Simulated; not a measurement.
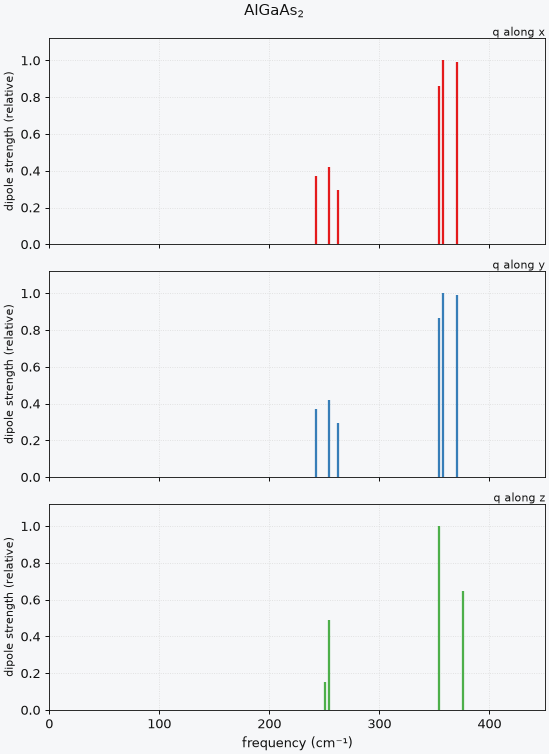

The figure shows the polar optical modes, transverse and longitudinal, for each direction of approach to the zone centre for AlGaAs₂, space group R3m (No. 160). Each panel is scaled to its strongest line.

Starting cell:
```yaml
crystal:
  lattice:
    - [2.00410, 1.15707, 6.54413]
    - [-2.00410, 1.15707, 6.54413]
    - [0.00000, -2.31414, 6.54413]
  atoms:
    - { symbol: Al, position: [0.99976, 0.99976, 0.99976] }
    - { symbol: Ga, position: [0.50015, 0.50015, 0.50015] }
    - { symbol: As, position: [0.12499, 0.12499, 0.12499] }
    - { symbol: As, position: [0.62510, 0.62510, 0.62510] }
```

Computed with an electronic-structure code: optical phonons of an insulator on the approach to the zone centre along x, y and z with the field of polar modes, imaginary frequencies are negative; plane waves with PAW datasets. Level: PBEsol, no spin polarisation.

- wave cutoff: 420 eV
- k mesh: 12×12×12
- occupations: fixed
- pressure: 0 GPa

Question: Where do the polar lines stronger than 2 % of the strongest lie for each direction?

Answer: Along x the polar lines lie at 242.4, 253.8, 262.4, 354.4, 357.5, 370.4 cm⁻¹; along y the polar lines lie at 242.4, 253.8, 262.4, 354.4, 357.5, 370.4 cm⁻¹; along z the polar lines lie at 250.5, 253.8, 354.4, 375.8 cm⁻¹.

Limits of the calculation: response not fully shown to be converged on the k mesh.
